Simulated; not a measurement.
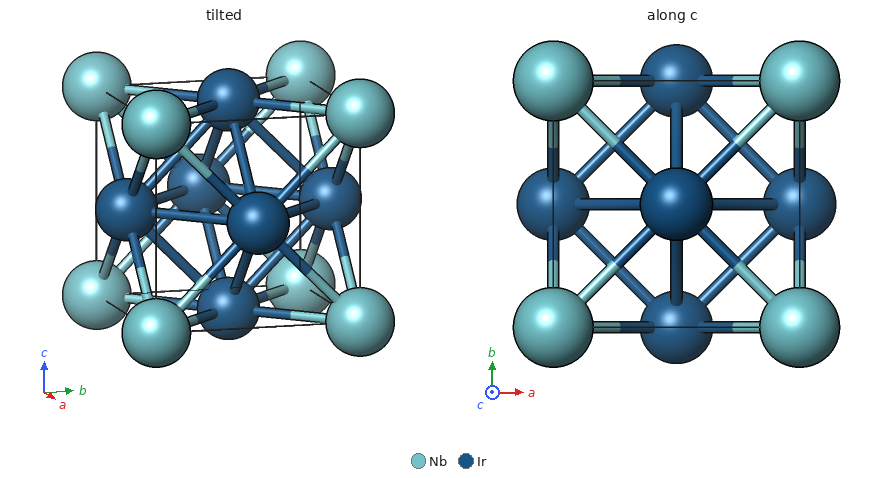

The figure gives a ball-and-stick picture of the atoms, viewed slightly off an axis and along the c axis. The frame is the conventional unit cell; atoms at its boundary are shown with their periodic copies. Cell: a = 3.92 Å, b = 3.92 Å, c = 3.92 Å, α = 90.00°, β = 90.00°, γ = 90.00°.

The structure was taken from a structure as deposited in the Crystallography Open Database. Earlier steps of the study may have refined or changed the cell and positions. A calculation with the program used it as input.

What is this?

Answer. The solid is NbIr$_{3}$. The atoms follow space group Pm-3m (No. 221); the Bravais lattice is primitive cubic. Its structure type: Cu₃Au (L1₂) type. Counting shared atoms by their share gives 1 Nb, 3 Ir, or 4 atoms. The neighbours of Nb are twelve Ir in a cuboctahedral arrangement at about 2.8 Å. About every Ir there are eight Ir and four Nb in a cuboctahedral arrangement (about 2.8 Å to Ir, 2.8 Å to Nb). The bonds build a three-dimensional framework.

Method used: unnamed code, DFT PBE, scalar-relativistic, plane waves, PAW. It ran with a kinetic-energy cutoff of 420 eV, a 12×12×12 mesh of k-points, Gaussian smearing of 0.1 eV, no spin polarisation.

Is it conducting or gapped at this level?

Answer. No gap: in this calculation bands cross the Fermi level.

State the Bader charges by element.

Answer. Nb +1.57 e; Ir -0.52 e.

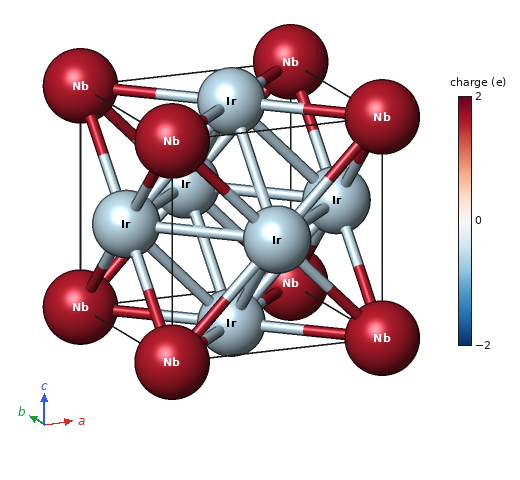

The atoms coloured by those charges. The run's cell of 4 atoms is drawn.

Does this geometry sit at a stationary point of the energy?

Answer. Yes. All forces vanish to within 0.01 eV/Å. The pressure is 0.0 GPa, close to zero.

Time and hardware: the PBE single point behind this (4 atoms in its input) took 2.1 min of wall time on one thread of Intel Xeon at 2.5 GHz (Skylake/Cascade Lake), with a peak memory of 0.58 GiB. The command was `dft run input.yaml --threads 1 --pin off --max-ram 2560MiB --backend cpu --events-out ev --progress --plain --runs-dir out`. The host was shared, so the time is rough. The program was a development build.
